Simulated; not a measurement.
Input of the run:

```
crystal:
  lattice:
    - [5.4163401145, 0.0, 0.0]
    - [-2.7081700572, 4.6906881347, 0.0]
    - [0.0, 0.0, 22.8602231846]
  atoms:
    - { symbol: Rh, position: [0.3333333333, 0.1666666667, 0.3499528388] }
    - { symbol: Rh, position: [0.3333333333, 0.6666666667, 0.3499528388] }
    - { symbol: Rh, position: [0.8333333333, 0.1666666667, 0.3499528388] }
    - { symbol: Rh, position: [0.8333333333, 0.6666666667, 0.3499528388] }
    - { symbol: Rh, position: [0.6657039606, 0.3323623002, 0.4438412968] }
    - { symbol: Rh, position: [0.6659926699, 0.8319032196, 0.4489468035] }
    - { symbol: Rh, position: [0.1667176042, 0.3323505022, 0.4438358644] }
    - { symbol: Rh, position: [0.1671290976, 0.8341994734, 0.4430072026] }
    - { symbol: Rh, position: [0.001316019, 0.5025148943, 0.5376897373] }
    - { symbol: Rh, position: [-0.0033215975, -0.0072869479, 0.5410352128] }
    - { symbol: Rh, position: [0.4996930125, 0.4992754391, 0.5402773581] }
    - { symbol: Rh, position: [0.4961728155, -0.0072885991, 0.5410314979] }
    - { symbol: Cl, position: [1.3329185613, 0.1653290172, 0.6246288552] }
    - { symbol: H, position: [0.8356682114, 0.1713047504, 0.5798269241] }
basis:
  ecutwfc: 420
kpoints:
  mp_grid: { grid: [4, 4, 1] }
hamiltonian:
  xc: pbe
scf:
  occupations: { method: gaussian, width: 0.1 }
output:
  forces: true
  eigenvalues: true
  write_density: true
  volumetric_format: npy
efield:
  axis: 3
  dipole_correction: true
  ramp_width: 0.04
```

Run as:
```bash
dft run input.yaml --threads 4 --pin off --max-ram 10240MiB --backend cpu --events-out ev --progress --plain --runs-dir out
```

What does the potential across the slab give for the work function?

The work function is 5.08 eV on the top face and 5.02 eV on the bottom face. The two vacuum levels nearly agree, so the slab has next to no dipole along its normal. The outermost atoms are 6.3 Å apart, which leaves 16.6 Å of vacuum in a cell 22.9 Å high.

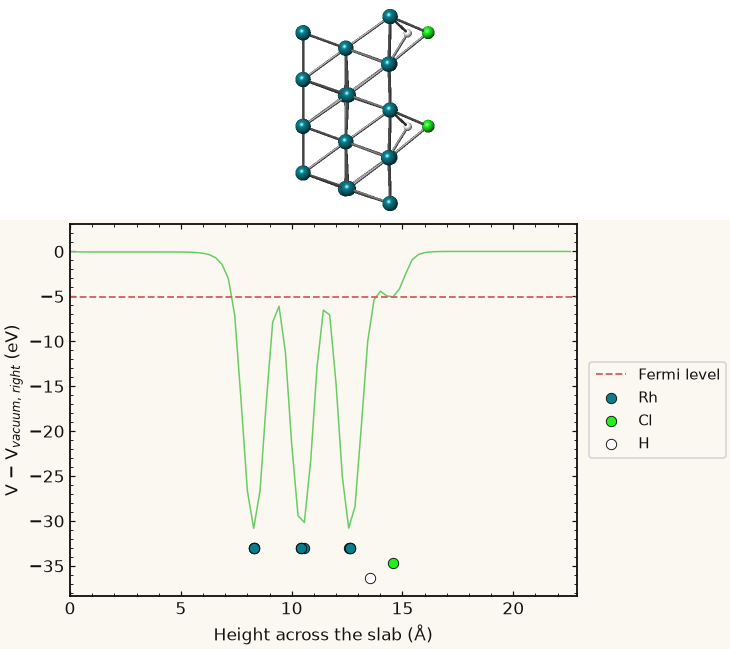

Plane-averaged electrostatic potential energy of an electron across the slab; circles at the bottom mark the heights of the atoms. The structure is drawn too.

Run time: the PBE single point behind this (14 atoms in its input) took 9.7 s of wall time on 4 threads of Intel Xeon 6975P-C (Granite Rapids), with a peak memory of 1.8 GiB. The host was shared, and the program was a development build.
